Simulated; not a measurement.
# Energy of Ni₂Si along a shift of atoms along one path

System: Ni₂Si (6 atoms in the cell).
Method: DFT r2SCAN, scalar-relativistic, plane waves, PAW, no spin polarisation.

The 8 runs differ only in the geometry, by a shift of atoms along one path in a fixed cell. The shift s is measured from run 5: Ni6 moves along the Cartesian direction (0.00, 0.00, −1.00), and Si1, Si2 and Ni5 with it in fixed proportion. The structure derives from an entry of the Crystallography Open Database.

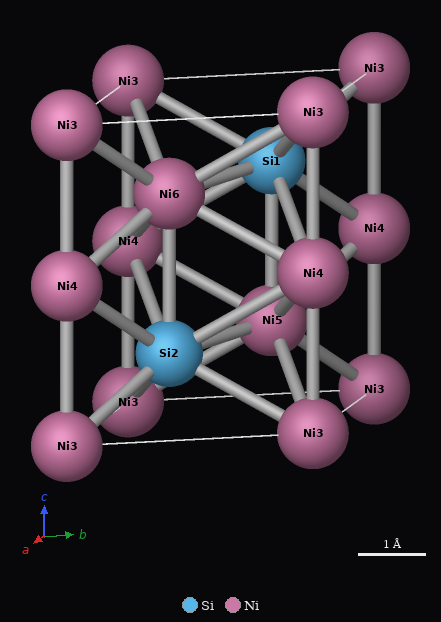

Figure 1. The structure of run 5 (ball-and-stick view of the cell of the calculation, seen slightly off an axis; atoms are numbered from 1 in the order of the input). An atom can appear more than once, as a periodic image.

## Input of run 5
```yaml
crystal:
  lattice:
    - [3.8695455034, 0.0, 0.0]
    - [-1.9347727517, 3.351124707, 0.0]
    - [0.0, 0.0, 4.9268111706]
  atoms:
    - { symbol: Si, position: [0.3333333333, 0.6666666667, 0.7703791442] }
    - { symbol: Si, position: [0.6666666667, 0.3333333333, 0.2296208558] }
    - { symbol: Ni, position: [0.0, 0.0, 0.0] }
    - { symbol: Ni, position: [0.0, 0.0, 0.5] }
    - { symbol: Ni, position: [0.3333333333, 0.6666666667, 0.2728342423] }
    - { symbol: Ni, position: [0.6666666667, 0.3333333333, 0.7271657577] }
basis:
  ecutwfc: 500
kpoints:
  mp_grid: { grid: [12, 12, 10] }
hamiltonian:
  xc: r2scan
scf:
  occupations: { method: gaussian, width: 0.15 }
output:
  forces: true
  stress: true
  eigenvalues: true
```

Command:
```bash
dft run input.yaml --threads 2 --pin off --max-ram 5120MiB --backend cpu --events-out ev --progress --plain --runs-dir out
```

Lattice vectors (Å) and fractional positions of run 5:
```
   3.869546    0.000000    0.000000
  -1.934773    3.351125    0.000000
   0.000000    0.000000    4.926811
Si  0.333333  0.666667  0.770379
Si  0.666667  0.333333  0.229621
Ni  0.000000  0.000000  0.000000
Ni  0.000000  0.000000  0.500000
Ni  0.333333  0.666667  0.272834
Ni  0.666667  0.333333  0.727166
```

Run 7 differs from it as follows:
```diff
-    - { symbol: Si, position: [0.3333333333, 0.6666666667, 0.7703791442] }
-    - { symbol: Si, position: [0.6666666667, 0.3333333333, 0.2296208558] }
+    - { symbol: Si, position: [0.3333333333, 0.6666666667, 0.7907582884] }
+    - { symbol: Si, position: [0.6666666667, 0.3333333333, 0.2092417116] }
-    - { symbol: Ni, position: [0.3333333333, 0.6666666667, 0.2728342423] }
-    - { symbol: Ni, position: [0.6666666667, 0.3333333333, 0.7271657577] }
+    - { symbol: Ni, position: [0.3333333333, 0.6666666667, 0.2956684846] }
+    - { symbol: Ni, position: [0.6666666667, 0.3333333333, 0.7043315154] }
```

## Results, with one run withheld

```csv
run,shift s of Ni6 (Å),"free energy per atom, from the lowest run given (meV)",pressure (GPa),force along the path (eV/Å)
1,−0.4125,62.79,−1.17,2.529
2,−0.2625,15.12,−0.37,1.279
3,−0.0750,0.00,0.02,−0.326
4,−0.0375,3.05,−0.06,−0.649
5,0.0000,8.10,−0.20,−0.966
6,0.0750,24.09,−0.58,−1.593
7,0.1125,?,?,?
8,0.1500,47.94,−1.00,−2.222
```

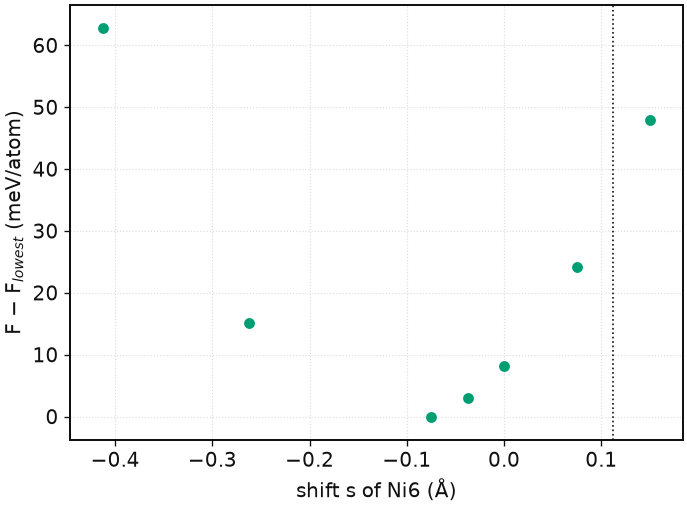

Figure 2. Free energy per atom of the runs given; the dotted line marks run 7.

Fit the runs given and predict run 7.

A cubic polynomial in the coordinate, fitted to the 7 runs given, misses them by at most 0.09 meV per atom. With x = s + 0.0804, it reads F = −0.17269 + 45.255 x + 709.31 x² + 6.1421 x³ (meV per atom). At run 7 it gives 34.99 meV per atom, and the run itself gives 35.03. The slope of the fit gives a force −dF/ds of −1.918 eV/Å along the path (summed over the atoms that move), and the printed forces give −1.909 eV/Å. The fit has its minimum at s = −0.1123 Å.

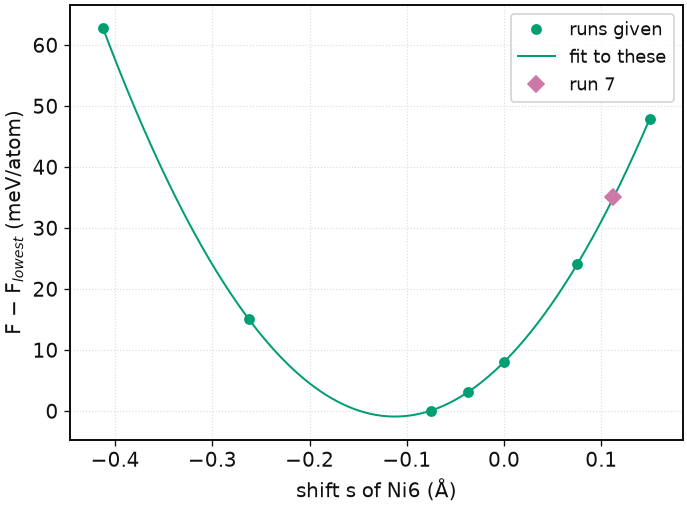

Figure 3. The fit and the withheld run.

## Output, shortened to warnings, some set-up lines, iterations and results (run 7)
```
Basis set: ecut = 500 eV, 1595 PW (Γ), exchange–correlation on 120×120×144 points (64 copies of the dense FFT grid, shifted against one another)
Symmetry: 12 space group operations
k-points: 162 of 1440
Initial density: superposition of atomic densities (neutral atoms: chi_scale 0, normalization atom), corrected by the library's trained network
[...]
SCF iter   1: F=—  HF=-24661.767714 eV  |F-HF|=—  |Δ(HF+E_count)|=         —  Δρ=3.21e-2  dr2=5.38e-1  dr2_τ=2.11e-1  ethr=1.77e-3  ⟨swp⟩=6.0  Hψ=29331  notcnv=0  defer=2
SCF iter   2: F=—  HF=-24662.003597 eV  |F-HF|=—  |Δ(HF+E_count)|=   2.36e-1  Δρ=2.07e-2  dr2=1.71e-1  dr2_τ=3.62e-3  ethr=6.73e-4  ⟨swp⟩=2.9  Hψ=14704  notcnv=0  defer=328
SCF iter   3: F=—  HF=-24661.991964 eV  |F-HF|=—  |Δ(HF+E_count)|=   1.16e-2  Δρ=2.23e-2  dr2=2.49e-1  dr2_τ=8.13e-4  ethr=2.13e-4  ⟨swp⟩=2.3  Hψ=13768  notcnv=0  defer=328
SCF iter   4: F=—  HF=-24661.975897 eV  |F-HF|=—  |Δ(HF+E_count)|=   1.61e-2  Δρ=7.99e-3  dr2=3.68e-2  dr2_τ=1.76e-4  ethr=2.13e-4  ⟨swp⟩=2.0  Hψ=9748  notcnv=0  defer=329
SCF iter   5: F=—  HF=-24661.970039 eV  |F-HF|=—  |Δ(HF+E_count)|=   5.86e-3  Δρ=1.75e-3  dr2=1.91e-3  dr2_τ=3.87e-5  ethr=4.60e-5  ⟨swp⟩=2.4  Hψ=11802  notcnv=0  defer=329
SCF iter   6: F=—  HF=-24661.970470 eV  |F-HF|=—  |Δ(HF+E_count)|=   4.31e-4  Δρ=2.47e-3  dr2=2.65e-3  dr2_τ=1.10e-5  ethr=2.39e-6  ⟨swp⟩=2.0  Hψ=12230  notcnv=0  defer=329
SCF iter   7: F=—  HF=-24661.970911 eV  |F-HF|=—  |Δ(HF+E_count)|=   4.41e-4  Δρ=4.30e-3  dr2=8.90e-3  dr2_τ=2.62e-5  ethr=2.39e-6  ⟨swp⟩=2.0  Hψ=12119  notcnv=0  defer=329  …
SCF iter   8: F=—  HF=-24661.970336 eV  |F-HF|=—  |Δ(HF+E_count)|=   5.75e-4  Δρ=7.00e-4  dr2=2.42e-4  dr2_τ=1.15e-6  ethr=2.39e-6  ⟨swp⟩=2.0  Hψ=10524  notcnv=0  defer=329
SCF iter   9: F=—  HF=-24661.970313 eV  |F-HF|=—  |Δ(HF+E_count)|=   2.32e-5  Δρ=1.52e-4  dr2=1.31e-5  dr2_τ=1.05e-7  ethr=3.03e-7  ⟨swp⟩=1.5  Hψ=7894  notcnv=0  defer=329
SCF iter  10: F=—  HF=-24661.970314 eV  |F-HF|=—  |Δ(HF+E_count)|=   5.94e-7  Δρ=6.57e-5  dr2=2.11e-6  dr2_τ=1.04e-8  ethr=1.63e-8  ⟨swp⟩=2.3  Hψ=12478  notcnv=0  defer=329
SCF iter  11: F=—  HF=-24661.970314 eV  |F-HF|=—  |Δ(HF+E_count)|=   4.38e-8  Δρ=3.27e-5  dr2=4.77e-7  dr2_τ=1.62e-9  ethr=2.64e-9  ⟨swp⟩=1.3  Hψ=7560  notcnv=0  defer=329
SCF iter  12: F=-24661.970314 eV  HF=-24661.970314 eV  |F-HF|=8.58e-8  |Δ(HF+E_count)|=   6.12e-8  Δρ=1.29e-5  dr2=8.88e-8  dr2_τ=4.00e-10  ethr=1.25e-10  ⟨swp⟩=9.4  Hψ=42942 …
SCF 1 converged in 12 iterations: F = -24661.970314 eV  dr2 = 8.88e-8
SCF converged after 12 iterations
Free energy (F): -24661.970314 eV
Harris-Foulkes:  -24661.970314 eV  (|F-HF|=8.58e-8)
Internal energy: -24661.933396 eV  (E = F + TS)
E sigma→0 (E₀):  -24661.951855 eV
Entropy (-TS):   -0.036918 eV (-6.153 meV/atom)
Fermi energy:    17.603112 eV
--- Per-component energies (eV) ---
  E_band       = -1200.501572
  E_kinetic    = 1230.057868
  E_local      = -15932.786532  (includes V_loc(G=0)·N_el)
  E_nonlocal   = 2618.926625
  E_hartree    = 6845.692882
  E_xc         = -424.304909
  E_vxc        = -578.138093  (∫ρ·V_xc dr)
  E_paw        = -7627.597825  (= ΣΔE_a)
  E_vpaw       = -2269.891259  (= ΣTr[D̂ρ^β])
  E_aug_tail   = 0.000928  (compensation charges beyond the density's cutoff)
  E_vtau       = 39.958453  (kinetic-family band-sum trace: ∫τ·v_τ [+ j·A + Jᵃ·Aᵃ] dr)
  E_ewald      = -11370.569292
  E_core_change = -1.353140  (= ΣΔE_core)
  E_smearing   = -0.036918  (= −TS)
  E_closure    = 0.000000  (closes the sum)
  Σ components = -24661.970314   (vs F -24661.970314, Δ=0.00e0)
--- Forces (eV/Å), atoms counted from 1 ---
  atom   1  Si     0.00000000     0.00000000    -0.33217841
  atom   2  Si     0.00000000    -0.00000000     0.33217841
  atom   3  Ni     0.00000000     0.00000000     0.00000000
  atom   4  Ni     0.00000000     0.00000000     0.00000000
  atom   5  Ni     0.00000000    -0.00000000    -0.65786934
  atom   6  Ni     0.00000000     0.00000000     0.65786934
  max |Σ_I F_I| component: 1.43e-28 eV/Å
--- Stress (GPa, compression-positive) ---
       -0.103557       0.000000      -0.000000
        0.000000      -0.103557       0.000000
        0.000000       0.000000      -2.167807
  P = ⅓ Tr σ = -0.7916 GPa (-7.916 kbar)
```

Notes: The run has no spin polarisation, so a magnetic state may lie lower.

Time and hardware: 8 timed runs behind this (r2SCAN single point; inputs of 6 atoms) took 20 to 29 s of wall time each (median 23 s), on 2 threads of virtual AMD Turin (Zen 5). The hosts were shared with other jobs. The program was a development build.
